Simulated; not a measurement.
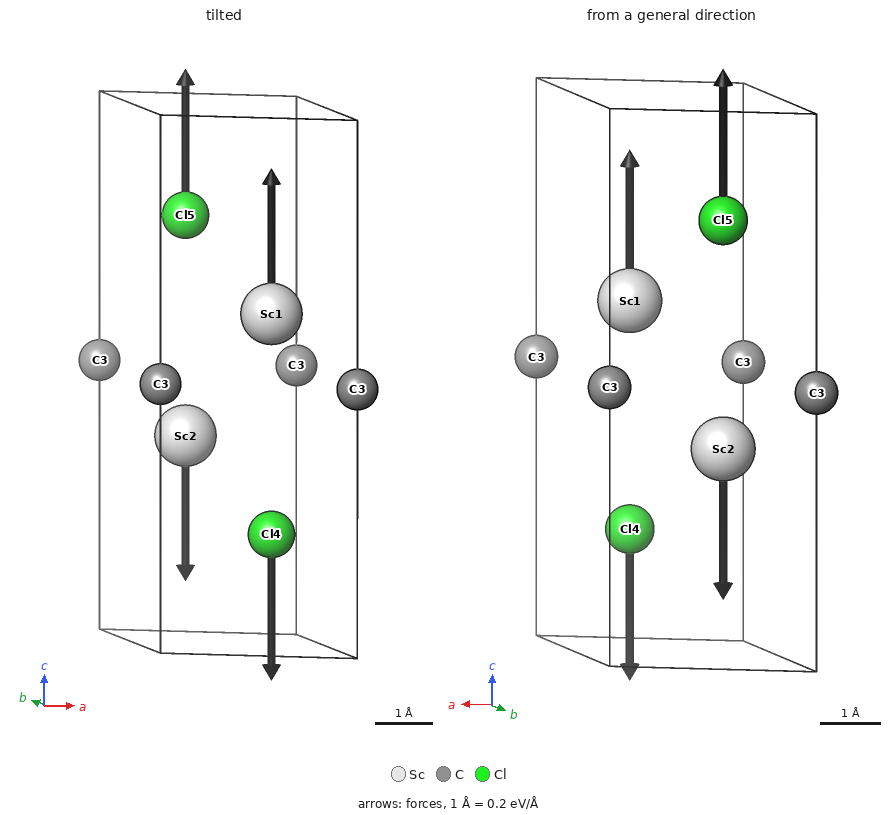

Shown here is a spheres-only view of the crystal, taken slightly off an axis and from a general direction. One simulation cell is outlined, and atoms on its boundary appear in each equivalent place. The arrows are the computed forces on the atoms.

System: Sc2CCl2. Results below were computed with an electronic-structure code, DFT PBE+D3(BJ), scalar-relativistic, plane waves, PAW; the settings were plane-wave cutoff 420 eV, the zone sampled with 12×12×4 points, Gaussian smearing of 0.05 eV, no spin polarisation.

**Are the forces small enough to call this converged?**

No. The atoms still feel forces of up to about 0.44 eV/Å, far above a usual threshold of 0.01 to 0.03 eV/Å.

The model was built from a structure listed in the Materials Project. The cell was then strained or its atoms displaced on purpose. It went into a calculation with the program.

The PBE+D3(BJ) single point behind this (5 atoms in its input) took 7.2 s on one thread (processor not recorded). Command: `dft run input.yaml --threads 1 --pin off --max-ram 1228MiB --backend cpu --events-out ev --progress --plain --runs-dir out`. The program was a development build.
